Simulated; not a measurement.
**Density-of-states calculation of EuCd2P2 (part 2 of 3)**

Continued. System: EuCd2P2 (disordered cell, 15 atoms in the cell). Method: DFT PBE, scalar-relativistic, plane waves, PAW, spin-polarised; cutoff 420 eV, 2×2×2 k-mesh, Gaussian smearing of 0.05 eV, collinear spins. The structure derives from a Materials Project entry. It belongs to a series of runs on one base structure; here: the glass on a finer mesh.

Geometry of the input (Å; fractional positions):
```
7.0774  0.0000  0.0000
0.0000  7.0774  0.0000
0.0000  0.0000  7.0774
Cd 0.1197  0.2791  0.1915
Cd 0.1421  0.8348  0.1388
Cd 0.6539  0.5855  0.6104
Cd 0.4647  0.9331  0.4232
Cd 0.9200  0.8865  0.7966
Cd 0.8188  0.2228  0.4312
Eu 0.4095  0.2619  0.8317
Eu 0.1547  0.5678  0.5427
Eu 0.6925  0.5782  0.1311
P  0.5109  0.9233  0.0152
P  0.4464  0.3198  0.3710
P  -0.1184  0.8445  0.4038
P  0.3675  0.7408  0.8189
P  0.0535  0.2778  0.8286
P  0.7599  0.2700  0.8349
```

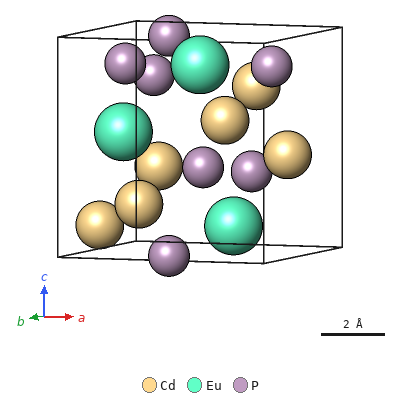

The structure (spheres-only view of the cell of the calculation, seen at an oblique angle). An atom can appear more than once, as a periodic image.

### Output, continued
```
  k-point 1 ↑: bands = ["-92.1648", "-92.1462", "-92.1225", "-92.0061", "-91.9834", "-91.9349", "-53.2311", "-53.2230", "-53.2190", "-53.2125", "-53.2096", "-53.1865", "-53.1799", "-53.1697", "-53.1460", "-53.0721", "-53.0586", "-53.0547", "-53.0500", "-53.0339", "-53.0266", "-53.0058", "-52.9894", "-52.9757", "-30.5085", "-30.4875", "-30.4269", "-9.8103", "-9.3970", "-9.3585", "-9.2969", "-9.2786", "-9.2538", "-9.2347", "-9.1607", "-9.0762", "-2.0235", "-1.4618", "0.0992", "0.4196",
      "1.3439", "1.4930", "1.5171", "1.6052", "1.6420", "1.6743", "1.7098", "1.7839", "1.8004", "1.8264", "1.8575", "1.8989", "1.9414", "1.9862", "2.0213", "2.0467", "2.0558", "2.0800", "2.1295", "2.1453", "2.1987", "2.2072", "2.2528", "2.2646", "2.2784", "2.3326", "2.3509", "2.3729", "2.4484", "2.8021", "3.0518", "3.3644", "5.4053", "5.7847", "5.9140", "6.0166", "6.1637", "6.3219", "6.9446", "7.4282",
      "7.5760", "8.0326", "8.3431", "8.4961", "8.8472", "9.0586", "9.3045", "9.4237", "9.5726", "9.9219", "10.1059", "10.1967", "10.2321", "10.2660", "10.2800", "10.3140", "10.3701", "10.3952", "10.3964", "10.4200", "10.4330", "10.4476", "10.4649", "10.4710", "10.4825", "10.4872", "10.5165", "10.5240", "10.5313", "10.5531", "10.7400", "10.9407", "11.0551", "11.3352", "11.8505", "12.1204", "12.4526", "12.5932", "13.1203", "13.4393",
      "13.4710", "13.5881", "13.8649", "14.0138", "14.1485", "14.2792", "14.5594", "14.7391", "14.9623", "15.2371", "15.2735", "15.2946", "15.6207", "15.7573", "15.9992", "16.1219", "16.2332", "16.4491", "16.7245", "17.0631", "17.1120", "17.4040", "17.5454", "17.7679", "17.8369", "18.0267", "18.2143", "18.4451", "18.5960", "18.7246", "18.8204", "18.9172", "19.0968", "19.3391", "19.4803", "19.6186", "19.7493", "20.0777", "20.1772", "20.4454",
      "20.5915", "20.9433", "21.0447", "21.5525", "21.7924", "21.9423", "22.2557", "22.3430", "22.4759", "22.7003", "22.8190", "23.1102", "23.2169", "23.3562", "23.4849", "23.7416", "23.7934", "24.1691", "24.3213", "24.6083", "24.8478", "25.0132", "25.2484", "25.4106", "25.4897", "25.7402", "25.8383", "25.8973", "25.9903", "26.1460", "26.5446", "26.7930", "26.8352", "27.0189", "27.2099", "27.4058", "27.6675", "27.7778", "27.9004", "28.0298",
      "28.1186", "28.2328", "28.3299", "28.5349", "28.8761", "29.0009"]
  k-point 2 ↑: bands = ["-92.1648", "-92.1462", "-92.1225", "-92.0061", "-91.9834", "-91.9349", "-53.2311", "-53.2230", "-53.2190", "-53.2125", "-53.2097", "-53.1865", "-53.1799", "-53.1697", "-53.1460", "-53.0721", "-53.0586", "-53.0546", "-53.0500", "-53.0339", "-53.0266", "-53.0058", "-52.9894", "-52.9757", "-30.5086", "-30.4873", "-30.4270", "-9.8088", "-9.4216", "-9.3389", "-9.2999", "-9.2617", "-9.2603", "-9.2327", "-9.1692", "-9.0721", "-2.0090", "-1.4741", "0.1637", "0.3858",
      "1.4065", "1.4489", "1.5105", "1.5672", "1.6925", "1.7181", "1.7593", "1.7997", "1.8162", "1.8307", "1.8704", "1.8927", "1.9399", "1.9750", "1.9858", "2.0213", "2.0445", "2.1082", "2.1149", "2.1502", "2.1804", "2.2070", "2.2202", "2.2593", "2.3253", "2.3346", "2.3747", "2.4025", "2.5054", "2.5348", "2.9589", "3.2830", "5.4419", "5.7326", "5.8831", "6.0907", "6.2614", "6.5625", "7.0808", "7.3410",
      "7.5383", "7.8239", "8.2874", "8.4602", "8.6057", "8.9068", "9.1363", "9.4671", "9.4909", "9.9377", "10.1165", "10.2288", "10.2510", "10.2705", "10.2843", "10.3512", "10.3865", "10.4029", "10.4148", "10.4337", "10.4420", "10.4481", "10.4560", "10.4720", "10.4760", "10.5017", "10.5069", "10.5257", "10.5356", "10.5862", "10.7267", "11.3962", "11.5883", "11.8814", "12.0798", "12.3015", "12.4102", "12.6454", "12.9067", "13.2004",
      "13.4310", "13.5624", "13.7964", "14.0729", "14.4192", "14.5156", "14.6310", "14.6549", "14.8122", "15.0167", "15.2242", "15.3671", "15.4914", "15.7080", "15.8414", "15.9217", "16.2044", "16.4337", "16.4845", "16.5698", "17.0523", "17.1203", "17.2271", "17.4894", "17.7525", "17.9133", "18.0228", "18.0588", "18.5839", "18.6300", "18.8370", "18.9334", "19.1784", "19.2988", "19.5051", "19.7586", "19.8913", "20.1836", "20.4822", "20.5677",
      "20.7874", "20.9642", "21.2852", "21.7470", "21.8472", "21.8989", "22.1762", "22.4135", "22.4603", "22.5579", "22.8484", "23.0211", "23.1815", "23.3960", "23.7130", "23.9878", "24.1249", "24.3465", "24.6211", "24.7860", "24.8832", "25.0607", "25.2722", "25.4240", "25.5349", "25.7663", "25.8157", "25.9765", "26.2357", "26.2707", "26.4801", "26.5821", "26.8078", "26.8550", "27.2041", "27.3550", "27.6211", "27.7444", "27.8931", "28.0280",
      "28.1281", "28.2222", "28.4026", "28.6343", "28.8112", "28.9366"]
  k-point 7 ↓: bands = ["-92.1653", "-92.1468", "-92.1239", "-92.0064", "-91.9838", "-91.9368", "-53.2308", "-53.2236", "-53.2198", "-53.2132", "-53.2076", "-53.1879", "-53.1811", "-53.1725", "-53.1490", "-53.0725", "-53.0585", "-53.0538", "-53.0512", "-53.0347", "-53.0273", "-53.0071", "-52.9921", "-52.9779", "-27.5274", "-27.4538", "-27.4078", "-7.7922", "-7.2626", "-7.1362", "-7.0719", "-7.0401", "-7.0362", "-6.9968", "-6.9197", "-6.8217", "-1.7201", "-1.4116", "0.1611", "0.3983",
      "1.1608", "1.3735", "1.5280", "1.6144", "1.6867", "1.7092", "1.7658", "1.8026", "1.8217", "1.8482", "1.8796", "1.8995", "1.9333", "1.9489", "1.9872", "2.0145", "2.0630", "2.0820", "2.1274", "2.1466", "2.1805", "2.1963", "2.2108", "2.2636", "2.3124", "2.3220", "2.3344", "2.3944", "2.4460", "2.4978", "2.7259", "2.9545", "4.6213", "5.0943", "6.0544", "7.0182", "7.3134", "7.4795", "7.5150", "7.7877",
      "7.9963", "8.3613", "8.4653", "8.7118", "8.8713", "9.1925", "9.2347", "9.9457", "10.4410", "10.5858", "10.9036", "11.1466", "11.4672", "11.9583", "12.0314", "12.1607", "12.5666", "12.8392", "12.9458", "13.1230", "13.2418", "13.5339", "13.6708", "13.7910", "13.9498", "14.1095", "14.4703", "14.6068", "14.6900", "14.7389", "14.8361", "14.8625", "14.8916", "14.9700", "14.9940", "15.0065", "15.0383", "15.0469", "15.0831", "15.0941",
      "15.1215", "15.1350", "15.1640", "15.1825", "15.2081", "15.2453", "15.2981", "15.3373", "15.3793", "15.4905", "15.6211", "15.8068", "15.9277", "16.1379", "16.1900", "16.4242", "16.5761", "16.9161", "17.0719", "17.3948", "17.6415", "17.8671", "18.1183", "18.2394", "18.4402", "18.6116", "18.8079", "19.0308", "19.1422", "19.3595", "19.6366", "19.8683", "20.3469", "20.4312", "20.7475", "20.9248", "21.1870", "21.3000", "21.4296", "21.5612",
      "21.7896", "21.8702", "22.0865", "22.1545", "22.4547", "22.6096", "22.7553", "22.9158", "23.0254", "23.1253", "23.2119", "23.4493", "23.5158", "23.7748", "23.9963", "24.1002", "24.3257", "24.3809", "24.6091", "24.7227", "24.8727", "24.9221", "24.9711", "25.2158", "25.3508", "25.5046", "25.6042", "25.8808", "26.0594", "26.2214", "26.3146", "26.4088", "26.5049", "26.6755", "26.8509", "26.9168", "27.1997", "27.3711", "27.4435", "27.5151",
      "27.7504", "27.9309", "28.0598", "28.2792", "28.3225", "28.6453"]
--- Löwdin populations: 15 sites ---
  site symbol       q [e]    m [muB]
     0     Cd     19.0179     0.0035
     1     Cd     19.1010    -0.0161
     2     Cd     18.8787    -0.0095
     3     Cd     19.0261    -0.0009
     4     Cd     19.0928    -0.0132
     5     Cd     18.9989    -0.0037
     6     Eu     17.4604     6.8643
     7     Eu     17.5981     6.9657
     8     Eu     17.3092     6.9401
     9      P      5.2924    -0.0668
    10      P      5.8415    -0.1073
    11      P      5.8826    -0.0701
    12      P      5.3557    -0.0828
    13      P      5.2807    -0.1198
    14      P      5.2394    -0.1155
  spilling = 0.008082 (of n_electrons = 201.000000)
--- Bader charges: 15 sites ---
  site symbol  charge [e]  shift [e]    m [muB]
     0     Cd      0.1015     0.0008     0.0387
     1     Cd      0.1616     0.0003     0.0281
     2     Cd      0.1915     0.0000     0.0156
     3     Cd      0.2473     0.0001     0.0235
     4     Cd      0.2193     0.0000     0.0087
     5     Cd      0.2152     0.0002     0.0113
     6     Eu      1.2465     0.0011     6.7232
     7     Eu      1.2612     0.0000     6.7910
     8     Eu      1.3275     0.0000     6.8024
     9      P     -0.6167     0.0015    -0.0254
    10      P     -1.1449     0.0004    -0.0399
    11      P     -0.9382     0.0005    -0.0196
    12      P     -0.8011     0.0015    -0.0265
    13      P     -0.7499     0.0009    -0.0466
    14      P     -0.7209     0.0007    -0.0495
  estimated error of the sums over rays = 7.0e-4 e
--- Occupation matrices: 3 shells (Löwdin-built; ε = 2.00e-2, provisional) ---
  Eu6 f_4F: site group C1 (1)
  Eu6 f_4F up     Tr n = 6.7233  λ = 0.902 0.933 0.956 0.971 0.979 0.990 0.991  [z(x2-y2) 0.30 A(1.00) | x(x2-3y2) 0.60 A(1.00) | 5× yz2 0.20 A(1.00)]
  Eu6 f_4F dn     Tr n = 0.0748  λ = 0.002 0.003 0.004 0.006 0.017 0.019 0.024  [7× z3 0.14 A(1.00)]
  Eu7 f_4F: site group C1 (1)
  Eu7 f_4F up     Tr n = 6.7597  λ = 0.934 0.948 0.964 0.971 0.974 0.980 0.989  [7× z3 0.14 A(1.00)]
  Eu7 f_4F dn     Tr n = 0.0458  λ = 0.003 0.004 0.004 0.006 0.007 0.010 0.012  [7× z3 0.14 A(1.00)]
  Eu8 f_4F: site group C1 (1)
  Eu8 f_4F up     Tr n = 6.7864  λ = 0.935 0.955 0.968 0.978 0.979 0.984 0.988  [7× z3 0.14 A(1.00)]
  Eu8 f_4F dn     Tr n = 0.0371  λ = 0.002 0.003 0.004 0.004 0.006 0.008 0.010  [7× z3 0.14 A(1.00)]
  Tr n, λ and their labels are of the run-group-symmetrised matrices; stabiliser: 1 of 2 elements of G0×{1,Θ} (closed), max defect 8.3e-16 at τ = 4.2e-3
```

### File populations.tsv
```
# site	symbol	l	j	q_up	q_dn
# orbitals = lowdin
# n_electrons = 201.000000
# spilling = 0.008082
# projection_atom_Eu: [Kr 4d10] 4f7 5s2 5p6 5d0 6s2
0	Cd	0_4S	-	0.995266	0.995143
0	Cd	0_5S	-	0.543578	0.539610
0	Cd	1_4P	-	2.997949	2.997776
0	Cd	2_4D	-	4.973923	4.974665
1	Cd	0_4S	-	0.996891	0.996816
1	Cd	0_5S	-	0.570315	0.586307
1	Cd	1_4P	-	2.998628	2.998501
1	Cd	2_4D	-	4.976619	4.976933
2	Cd	0_4S	-	0.994908	0.994788
2	Cd	0_5S	-	0.467767	0.477475
2	Cd	1_4P	-	2.998114	2.997927
2	Cd	2_4D	-	4.973828	4.973883
3	Cd	0_4S	-	0.996774	0.996717
3	Cd	0_5S	-	0.533725	0.534454
3	Cd	1_4P	-	2.998501	2.998397
3	Cd	2_4D	-	4.983592	4.983932
4	Cd	0_4S	-	0.996786	0.996722
4	Cd	0_5S	-	0.561070	0.573838
4	Cd	1_4P	-	2.998475	2.998361
4	Cd	2_4D	-	4.983452	4.984080
5	Cd	0_4S	-	0.996360	0.996299
5	Cd	0_5S	-	0.522548	0.526258
5	Cd	1_4P	-	2.998477	2.998407
5	Cd	2_4D	-	4.980217	4.980331
6	Eu	0_5S	-	0.965764	0.967564
6	Eu	0_6S	-	0.262229	0.238793
6	Eu	1_5P	-	2.977614	2.968777
6	Eu	2_5D	-	1.233455	1.048074
6	Eu	3_4F	-	6.723292	0.074828
7	Eu	0_5S	-	0.979331	0.981822
7	Eu	0_6S	-	0.317938	0.284468
7	Eu	1_5P	-	2.989441	2.984124
7	Eu	2_5D	-	1.235423	1.019972
7	Eu	3_4F	-	6.759747	0.045834
8	Eu	0_5S	-	0.983679	0.986183
8	Eu	0_6S	-	0.286696	0.259083
8	Eu	1_5P	-	2.992433	2.989197
8	Eu	2_5D	-	1.075447	0.913020
8	Eu	3_4F	-	6.786431	0.037067
9	P	0_3S	-	0.796686	0.800822
9	P	1_3P	-	1.816138	1.878804
10	P	0_3S	-	0.823251	0.824957
10	P	1_3P	-	2.043859	2.149456
11	P	0_3S	-	0.854369	0.860126
11	P	1_3P	-	2.051853	2.116229
12	P	0_3S	-	0.781471	0.787795
12	P	1_3P	-	1.854965	1.931469
13	P	0_3S	-	0.725909	0.736611
13	P	1_3P	-	1.854518	1.963648
14	P	0_3S	-	0.735510	0.746933
14	P	1_3P	-	1.826441	1.930529
```

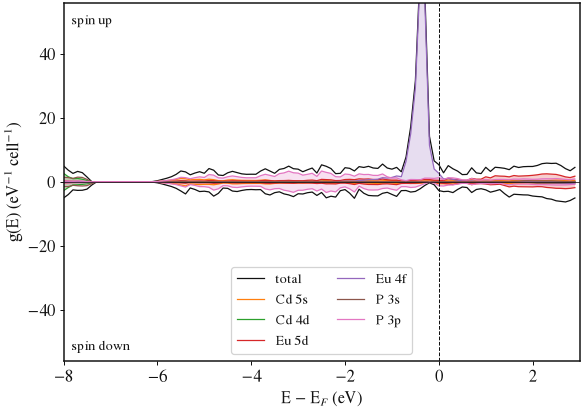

Density of states (projected on Löwdin-orthogonalised atomic shells), with energies from the Fermi level. There are states at the Fermi level: a metal at this level of theory.

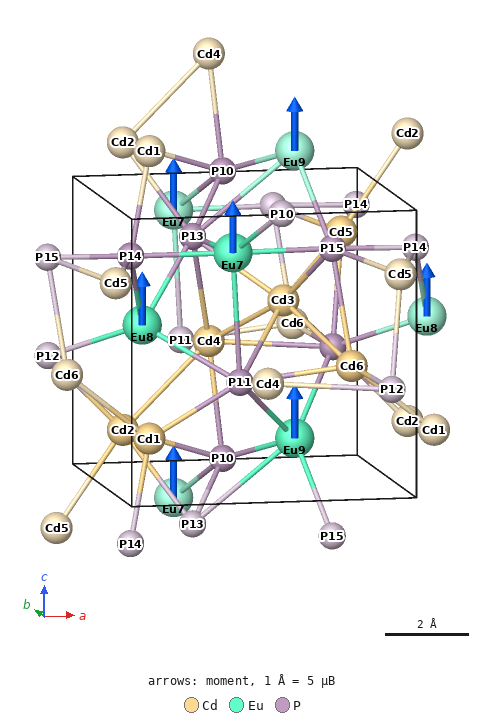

Magnetic moments of the sites as blue arrows (ball-and-stick view of the cell of the calculation, seen slightly off an axis; neighbours outside the cell are drawn fainter; atoms are numbered from 1 in the order of the input); small moments hardly show. The run is collinear, so the axis drawn is arbitrary. Site moments: Eu9 (6.66 μB); Eu8 (6.61 μB); Eu7 (6.46 μB); P11 (−0.06 μB). They are counted near the atoms and needn't add up to the moment of the cell.

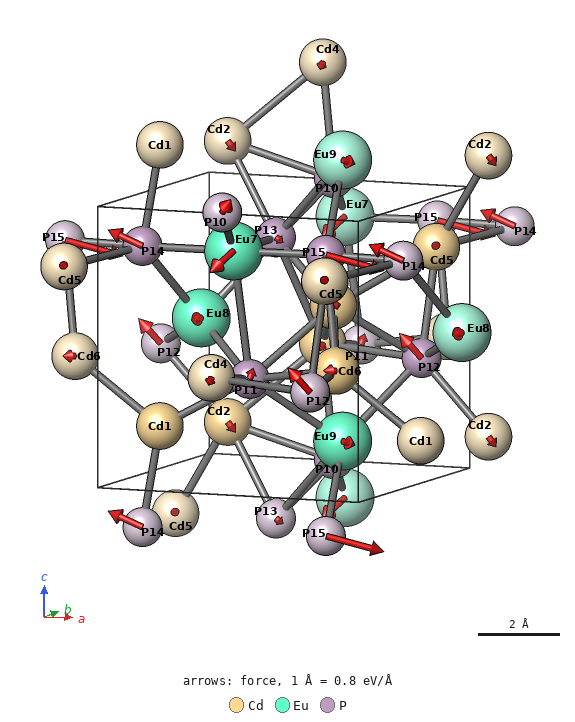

Forces on the atoms as red arrows (ball-and-stick view of the cell of the calculation, seen slightly off an axis; neighbours outside the cell are drawn fainter; atoms are numbered from 1 in the order of the input); the smallest are left out. The largest act on P15 (1.22 eV/Å); P14 (0.79 eV/Å); Eu7 (0.77 eV/Å); P12 (0.70 eV/Å), among others. The geometry is not a stationary point of this energy.

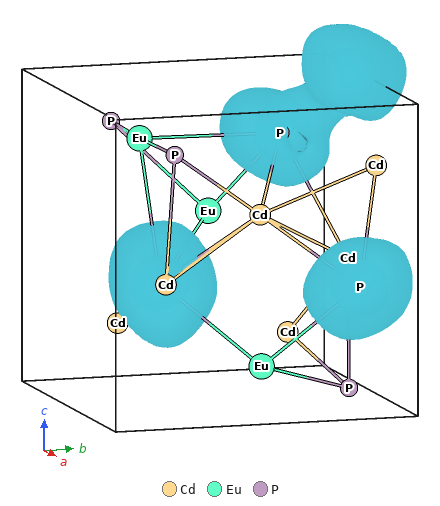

Isosurface of the electron localisation function at 0.7 (cyan), seen slightly off an axis. Only the valence region is drawn (cores and ρ < 0.01 e/Å³ removed). Sticks mark near contacts. The outline is the calculation cell. Profiles from the grid: P–P (2.08 Å): the ELF peaks at about 0.90 between the atoms, as expected for localised, shared-pair bonding. Eu–P (2.48 Å): the ELF peaks at about 0.80 in the valence shell of P, 0.8 Å from its nucleus, and drops to about 0.25 between the two atoms (no shared pair; the contact is polar). The plotted fields are those of the smooth pseudo-waves, so they aren't physical inside the PAW spheres.

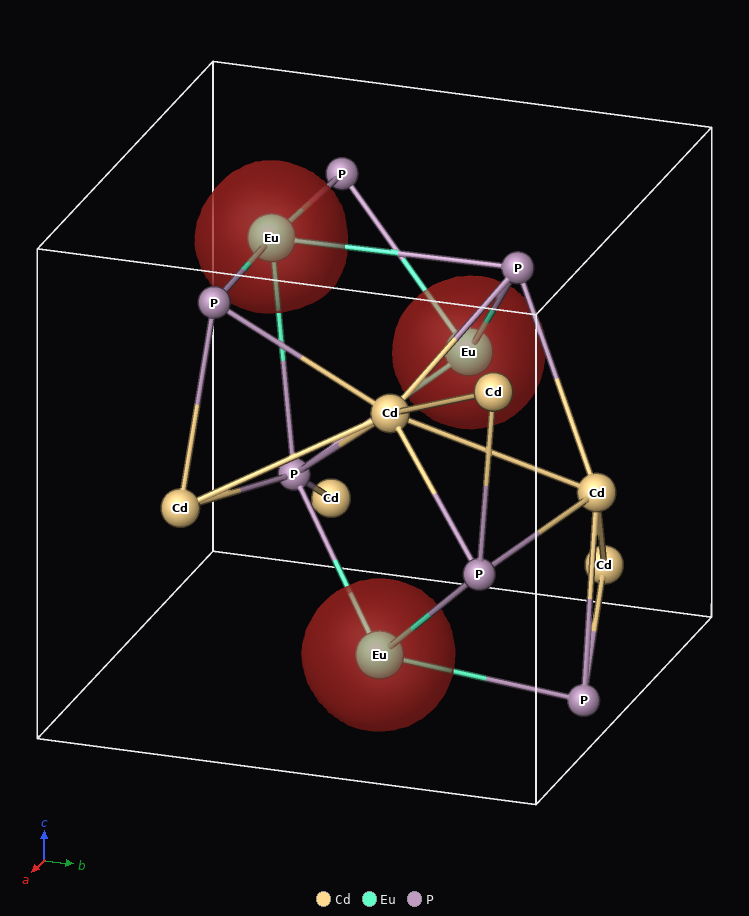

Isosurfaces of the spin density at +0.1 (red) and −0.1 e/Å³ (blue), seen at an oblique angle. Sticks mark near contacts. The outline is the calculation cell. The cell of the calculation (15 atoms) carries 20.2 μB net. Only one sign reaches the isovalue.

Time and hardware: the PBE single point behind this (15 atoms in its input) needed 41 s of wall time on 8 threads of Arm Neoverse V1, with a peak memory of 2.5 GiB. The command was `dft run input.yaml --threads 8 --pin off --max-ram 14336MiB --backend cpu --events-out ev --progress --plain --runs-dir out`. The host was shared, so the time is rough. The program was a development build.
